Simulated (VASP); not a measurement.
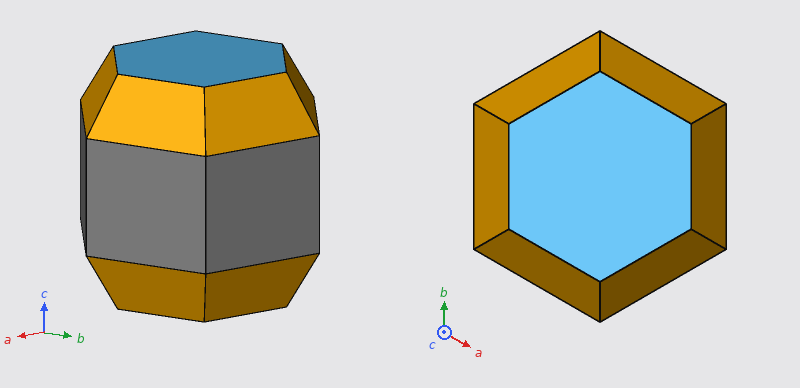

Two views of one computed crystal shape (BFDH rule; symmetry-equivalent faces share a colour; the right view looks down the c axis). A face and its opposite count as equivalent. Forms under 0.4 % of the area are left out.

Question: What symmetry does this shape have?

Answer: Hexagonal, Laue class 6/mmm. A BFDH shape is always centrosymmetric and shows few forms, so it can't tell the point group within that class, and the other Laue class of the same system could look alike. It was computed for GaAs in P6_3mc, with forms {100}, {101} and {002}.

Origin: the end point of a relaxation with VASP Kohn-Sham DFT of a periodic cell, PBE, VASP PAW PBE potentials, recommended, release 54 (VASP).

The PBE cell relaxation behind this (4 atoms in its input) took 3.6 min (wall time) on one MPI rank of AMD EPYC 7R43 (Zen 3). The command was `mpirun -np 1 vasp_std > vasp.out`. The host was shared, so the time is rough.
